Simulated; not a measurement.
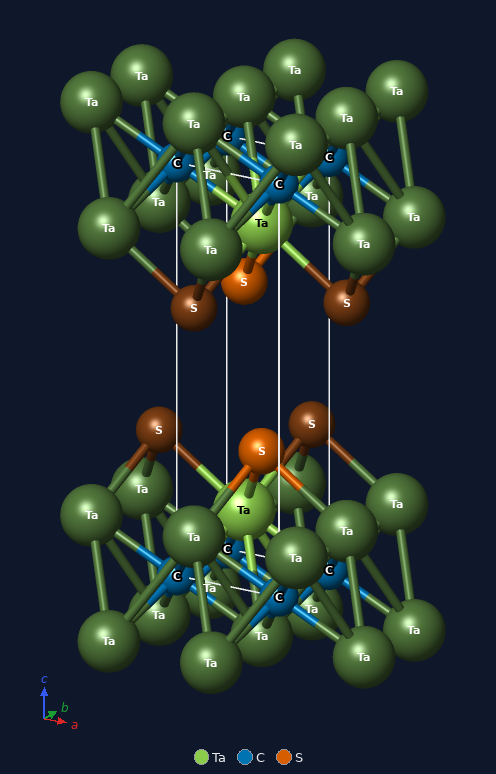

The crystal in a ball-and-stick representation, seen slightly off an axis. One conventional unit cell is framed, with atoms on its boundary repeated. Outside the box, the atoms bonded to those within are drawn, in fainter colours. Cell: a = 3.29 Å, b = 3.29 Å, c = 8.87 Å, α = 90.00°, β = 90.00°, γ = 120.00°.

The initial geometry was a structure listed in the Materials Project. Earlier steps of the study may have refined or changed the cell and positions. It was run through an electronic-structure code as a DFT input.

Question: Summary of the structure:

Answer: It has the composition Ta2CS2. The atoms follow space group P-3m1 (No. 164); the Bravais lattice is primitive hexagonal. Cell content 2 Ta, 1 C, 2 S; Z = 1. The coordination shell of Ta holds three Ta, three C and three S (about 3.0 Å to Ta, 2.2 Å to C, 2.5 Å to S). About every C there are six Ta in a distorted octahedral arrangement at about 2.2 Å. S is coordinated by three Ta in a trigonal pyramidal arrangement at about 2.5 Å. Some metal-metal contacts may not be counted. The contacts within bonding distance build Ta2CS2 layers parallel to (001).

Run with DFT r2SCAN, scalar-relativistic, plane waves, PAW and these settings: plane waves to 500 eV, the zone sampled with 12×12×4 points, Gaussian smearing of 0.1 eV, no spin polarisation.

Question: What is the band gap, if any?

Answer: No gap: in this calculation bands cross the Fermi level.

Question: State the Bader charges by element.

Answer: Ta +1.95 e; C -2.05 e; S -0.92 e.

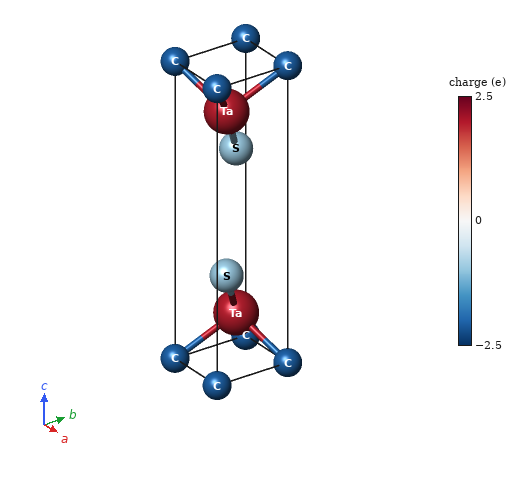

The atoms coloured by those charges. The run's cell of 5 atoms is drawn.

Question: Does the calculation find this structure at rest?

Answer: Yes. All forces vanish to within 0.01 eV/Å. The pressure is 0.0 GPa, close to zero.

The r2SCAN single point behind this (5 atoms in its input) took 2.1 min (wall time) on one thread (processor not recorded). The program was a development build.
